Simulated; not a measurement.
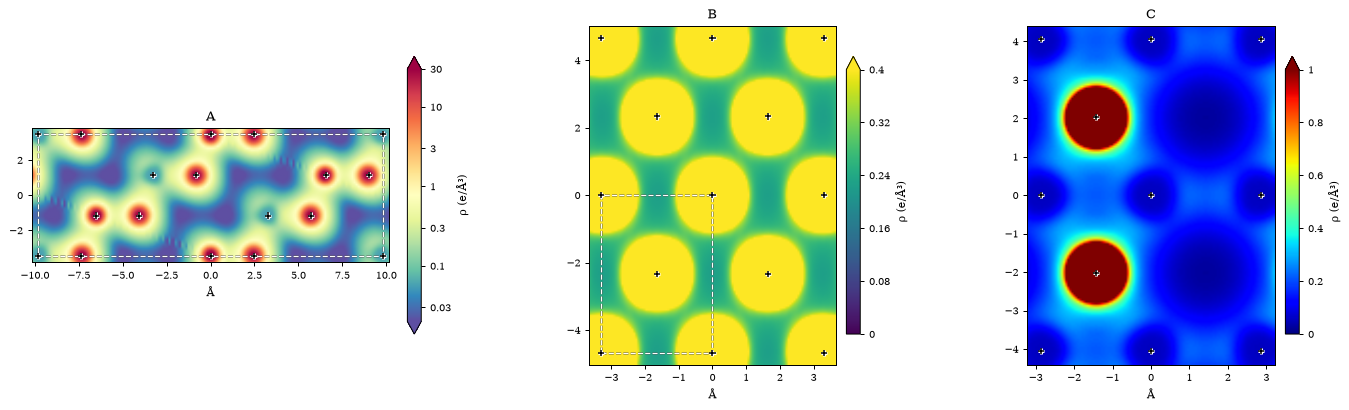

The valence pseudo-density of 3 systems, each on a plane through atoms (crosses mark nuclei in the plane).

All numbers below come from DFT r2SCAN, scalar-relativistic, plane waves, PAW.

System 1: Al$_{2}$Cu, the (101) plane of the conventional cell. Space group Fm-3m; a cell that goes back to a database of computed crystals (as listed there, or changed since), not necessarily the ambient phase; computed without spin polarisation.

```
Al Cu
1.0
     4.05472    4.05472    0.00000
    -4.05472    4.05472    0.00000
     0.00000    0.00000    5.73398
Al Cu
8 4
Cartesian
  0.0000 2.0274 1.4335
  -2.0274 4.0547 4.3005
  0.0000 6.0821 1.4335
  2.0274 4.0547 4.3005
  -2.0274 4.0547 1.4335
  0.0000 2.0274 4.3005
  2.0274 4.0547 1.4335
  0.0000 6.0821 4.3005
  -2.0274 2.0274 0.0000
  0.0000 0.0000 2.8670
  2.0274 2.0274 0.0000
  0.0000 4.0547 2.8670
```

System 2: Ta, the (101) plane of the conventional cell. Space group Im-3m; a cell that goes back to a database of computed crystals (as listed there, or changed since), not necessarily the ambient phase; computed without spin polarisation.

```cif
data_structure
_symmetry_space_group_name_H-M 'P 1'
_symmetry_Int_Tables_number 1
_cell_length_a 3.3047
_cell_length_b 3.3047
_cell_length_c 3.3047
_cell_angle_alpha 90.000
_cell_angle_beta 90.000
_cell_angle_gamma 90.000
_cell_volume 36.09
loop_
_atom_site_label
_atom_site_type_symbol
_atom_site_fract_x
_atom_site_fract_y
_atom_site_fract_z
_atom_site_occupancy
Ta1 Ta 0.00000 0.00000 0.00000 1
Ta2 Ta 0.50000 0.50000 0.50000 1
```

System 3: AlGaAs$_{2}$, the (110) plane of the conventional cell. Space group R3m; a cell that goes back to a database of computed crystals (as listed there, or changed since), not necessarily the ambient phase.

```yaml
crystal:
  lattice:
    - [4.01181, 0.00000, 0.00000]
    - [-2.00591, 3.47433, 0.00000]
    - [0.00000, 0.00000, 19.65075]
  atoms:
    - { symbol: Al, position: [0.66667, 0.33333, 0.33303] }
    - { symbol: Al, position: [0.33333, 0.66667, 0.66637] }
    - { symbol: Al, position: [0.00000, 0.00000, 0.99970] }
    - { symbol: Ga, position: [0.33333, 0.66667, 0.16688] }
    - { symbol: Ga, position: [0.00000, 0.00000, 0.50021] }
    - { symbol: Ga, position: [0.66667, 0.33333, 0.83354] }
    - { symbol: As, position: [0.00000, 0.00000, 0.12486] }
    - { symbol: As, position: [0.66667, 0.33333, 0.45820] }
    - { symbol: As, position: [0.33333, 0.66667, 0.79153] }
    - { symbol: As, position: [0.33333, 0.66667, 0.29190] }
    - { symbol: As, position: [0.00000, 0.00000, 0.62523] }
    - { symbol: As, position: [0.66667, 0.33333, 0.95856] }
```

Match each panel to its system.

Panel A is system 3, AlGaAs$_{2}$: the plane holds Al, Ga and As. Al–As (2.45 Å): the density is about 0.49 e/Å³ at the midpoint. Panel B is system 2, Ta: the plane holds Ta. Ta–Ta (2.86 Å): ρ at the midpoint is about 0.3 e/Å³. Panel C is system 1, Al$_{2}$Cu: the plane holds Al and Cu. Al–Cu (2.48 Å): ρ is about 0.32 e/Å³ halfway.

Cost: 3 timed runs behind this (r2SCAN cell relaxation) took 24 s to 2.3 min of wall time each, on one thread of various Arm Neoverse and Intel Xeon processors. Launch command: `dft run input.yaml --threads 1 --pin off --max-ram 2560MiB --backend cpu --events-out ev --progress --plain --runs-dir out`. The hosts were shared with other jobs. The program was a development build.
